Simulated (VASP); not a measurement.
# TiO₂: a changed input and its effect

System: TiO₂ (12 atoms in the cell).
Method of run 1: Kohn-Sham DFT of a periodic cell, PBEsol, VASP PAW PBE potentials, recommended, no spin polarisation (VASP 6.6.1).

The structure derives from a Materials Project entry. 

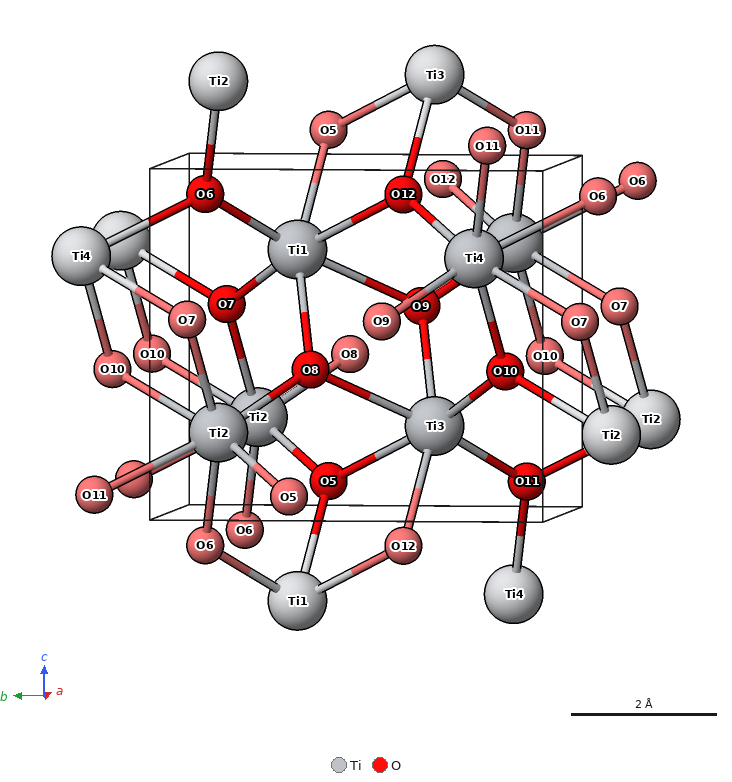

**Figure 1.** The structure as given in the input (ball-and-stick view of the cell of the calculation, seen at an oblique angle; neighbours outside the cell are drawn fainter; atoms are numbered from 1 in the order of the input). An atom can appear more than once, as a periodic image.

## INCAR, run 1
```
SYSTEM = TiO2
PREC = Accurate ; ENCUT = 700
EDIFF = 1E-7 ; ISMEAR = 0
SIGMA = 0.02 ; LREAL = .FALSE.
LASPH = .TRUE. ; NELM = 60
ALGO = Normal ; ISIF = 2
LWAVE = .FALSE. ; LCHARG = .TRUE.
GGA = PS ; LELF = .TRUE.
LVHAR = .TRUE.
```

## KPOINTS, run 1
```
regular mesh
0
G
  6 4 4
  0 0 0
```

## POSCAR, run 1
```
TiO2
1.0
    4.5403500000      0.0000000000      0.0000000000
    0.0000000000      5.4956700000      0.0000000000
    0.0000000000      0.0000000000      4.8838300000
Ti O
4 8
Direct
    0.5000000000      0.6745500000      0.7500000000
    0.0000000000      0.8254500000      0.2500000000
    0.5000000000      0.3254500000      0.2500000000
    0.0000000000      0.1745500000      0.7500000000
    0.7282100000      0.6181400000      0.0813500000
    0.2282100000      0.8818600000      0.9186500000
    0.7717900000      0.8818600000      0.5813500000
    0.2717900000      0.6181400000      0.4186500000
    0.7282100000      0.3818600000      0.5813500000
    0.2282100000      0.1181400000      0.4186500000
    0.7717900000      0.1181400000      0.0813500000
    0.2717900000      0.3818600000      0.9186500000
```

Command:
```bash
cat potpaw_PBE.64/Ti_sv/POTCAR potpaw_PBE.64/O/POTCAR > POTCAR
mpirun -np 1 vasp_std > vasp.out
```

Hardware: 1 thread of Intel Xeon (Granite Rapids), 64 GiB of memory available, shared host.

## OSZICAR and lines of OUTCAR (run 1)
```
N       E                     dE             d eps       ncg     rms          rms(c)
DAV:   1     0.170892405982E+04    0.17089E+04   -0.57053E+04  4104   0.247E+03
DAV:   2     0.230329124470E+03   -0.14786E+04   -0.14240E+04  4114   0.713E+02
DAV:   3    -0.116710174646E+03   -0.34704E+03   -0.33546E+03  5425   0.275E+02
DAV:   4    -0.143456040099E+03   -0.26746E+02   -0.26660E+02  5792   0.845E+01
DAV:   5    -0.145106573011E+03   -0.16505E+01   -0.16497E+01  6395   0.171E+01    0.449E+01
DAV:   6    -0.113318205410E+03    0.31788E+02   -0.21547E+02  5875   0.103E+02    0.176E+01
DAV:   7    -0.112619948478E+03    0.69826E+00   -0.32354E+01  5817   0.316E+01    0.109E+01
DAV:   8    -0.112717323372E+03   -0.97375E-01   -0.81001E+00  5691   0.194E+01    0.597E+00
DAV:   9    -0.112328586046E+03    0.38874E+00   -0.42574E+00  5795   0.133E+01    0.193E+00
DAV:  10    -0.112321907129E+03    0.66789E-02   -0.33624E-01  5901   0.332E+00    0.353E-01
DAV:  11    -0.112320843891E+03    0.10632E-02   -0.22704E-02  5384   0.821E-01    0.122E-01
DAV:  12    -0.112321190129E+03   -0.34624E-03   -0.16479E-03  6070   0.238E-01    0.108E-01
DAV:  13    -0.112321033786E+03    0.15634E-03   -0.10361E-03  6040   0.193E-01    0.301E-02
DAV:  14    -0.112321030484E+03    0.33024E-05   -0.72072E-05  6145   0.639E-02    0.814E-03
DAV:  15    -0.112321031247E+03   -0.76339E-06   -0.35450E-06  5040   0.119E-02    0.269E-03
DAV:  16    -0.112321031224E+03    0.23054E-07   -0.99992E-07  4728   0.554E-03
   1 F= -.11232103E+03 E0= -.11232103E+03  d E =-.140824E-44
[... from OUTCAR:]
  free energy    TOTEN  =      -112.32103122 eV
  energy without entropy =     -112.32103122  energy(sigma->0) =     -112.32103122
 E-fermi :   4.8014     XC(G=0): -11.8710     alpha+bet :-14.1366
  free  energy   TOTEN  =      -112.3210312243 eV
  energy  without entropy=     -112.3210312243  energy(sigma->0) =     -112.32103122
```

For run 2 the input was changed thus:
```diff
-PREC = Accurate ; ENCUT = 700
+PREC = Accurate ; ENCUT = 520
-GGA = PS ; LELF = .TRUE.
-LVHAR = .TRUE.
+METAGGA = R2SCAN ; LMIXTAU = .TRUE.
+LELF = .TRUE. ; LVHAR = .TRUE.
```

How does run 2 compare with run 1?

The total energies belong to different methods, so their difference says nothing on which is more stable or more accurate. The gap on the mesh goes from 2.62 to 3.07 eV. The pressure goes from −0.02 to 2.88 GPa. The largest force goes from 0.007 to 0.062 eV/Å. The functional changes from PBEsol to R2SCAN. The SCF takes 23 iterations against 16. The plane waves at Γ go from 5156.0 to 3306.0. On the same kind of shared host run 2 took about 2.3 times as long.

## OSZICAR and lines of OUTCAR (run 2)
```
N       E                     dE             d eps       ncg     rms          rms(c)
DAV:   1     0.154221277300E+04    0.15422E+04   -0.48951E+04  4104   0.207E+03
DAV:   2     0.138511591788E+03   -0.14037E+04   -0.13490E+04  4165   0.647E+02
DAV:   3    -0.177281517314E+03   -0.31579E+03   -0.30577E+03  5337   0.262E+02
DAV:   4    -0.202220789609E+03   -0.24939E+02   -0.24883E+02  6208   0.793E+01
DAV:   5    -0.203559194930E+03   -0.13384E+01   -0.13378E+01  6286   0.150E+01    0.455E+01
DAV:   6    -0.147962023143E+03    0.55597E+02   -0.16518E+02  5473   0.108E+02    0.142E+01
DAV:   7    -0.137586419250E+03    0.10376E+02   -0.13253E+01  5107   0.183E+01    0.677E+00
DAV:   8    -0.144088528836E+03   -0.65021E+01   -0.43011E+00  5073   0.118E+01    0.410E+00
DAV:   9    -0.137930842884E+03    0.61577E+01   -0.25053E+00  4418   0.959E+00    0.105E+00
DAV:  10    -0.139543326007E+03   -0.16125E+01   -0.85982E-01  4798   0.612E+00    0.496E-01
DAV:  11    -0.139565119213E+03   -0.21793E-01   -0.39690E-02  5062   0.124E+00    0.328E-01
DAV:  12    -0.139611467198E+03   -0.46348E-01   -0.48996E-02  4675   0.171E+00    0.265E-01
DAV:  13    -0.139617936363E+03   -0.64692E-02   -0.21472E-02  4614   0.105E+00    0.411E-02
DAV:  14    -0.139620232926E+03   -0.22966E-02   -0.16139E-03  4726   0.303E-01    0.300E-02
DAV:  15    -0.139620211753E+03    0.21173E-04   -0.34427E-04  4656   0.127E-01    0.373E-02
DAV:  16    -0.139620384706E+03   -0.17295E-03   -0.49862E-04  4742   0.170E-01    0.127E-02
DAV:  17    -0.139620580900E+03   -0.19619E-03   -0.75715E-05  4693   0.593E-02    0.595E-03
DAV:  18    -0.139620583266E+03   -0.23657E-05   -0.41937E-06  5279   0.171E-02    0.309E-03
DAV:  19    -0.139620582986E+03    0.28003E-06   -0.23431E-06  5195   0.124E-02    0.674E-04
DAV:  20    -0.139620583326E+03   -0.33938E-06   -0.31957E-07  3785   0.409E-03    0.523E-04
DAV:  21    -0.139620583478E+03   -0.15198E-06   -0.11592E-07  2984   0.243E-03    0.385E-04
DAV:  22    -0.139620583590E+03   -0.11248E-06   -0.28745E-08  2870   0.119E-03    0.102E-04
DAV:  23    -0.139620583589E+03    0.60572E-09   -0.87011E-09  2860   0.532E-04
   1 F= -.13962058E+03 E0= -.13962058E+03  d E =-.597248E-40
[... from OUTCAR:]
  free energy    TOTEN  =      -139.62058359 eV
  energy without entropy =     -139.62058359  energy(sigma->0) =     -139.62058359
 E-fermi :   4.5857     XC(G=0): -12.3277     alpha+bet :-14.1366
  free  energy   TOTEN  =      -139.6205835894 eV
  energy  without entropy=     -139.6205835894  energy(sigma->0) =     -139.62058359
```

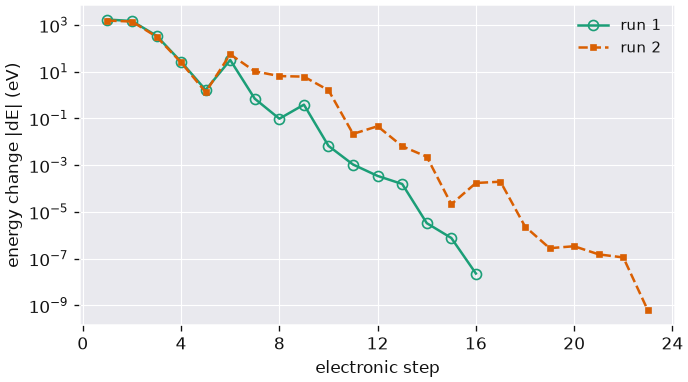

**Figure 2.** Convergence of the two runs: energy change |dE| against the electronic step. Run 1 takes 16 steps in all, and run 2 takes 23.

## The two runs side by side

| quantity | run 1 | run 2 |
| --- | --- | --- |
| outcome | converged | converged |
| free energy per atom (eV) | −9.3601 | −11.6350 |
| gap on the mesh (eV) | 2.62 | 3.07 |
| pressure (GPa) | −0.02 | 2.88 |
| largest force (eV/Å) | 0.007 | 0.062 |
| SCF iterations | 16 | 23 |
| irreducible k-points | 36 | 36 |
| plane waves at Γ | 5156 | 3306 |

Wall-clock times with 12 atoms in the input: PBEsol single point, 3.1 min; r2SCAN single point, 7.4 min. They ran on one MPI rank of Intel Xeon 6975P-C (Granite Rapids). This isn't a like-for-like benchmark. The machines were shared with other jobs.
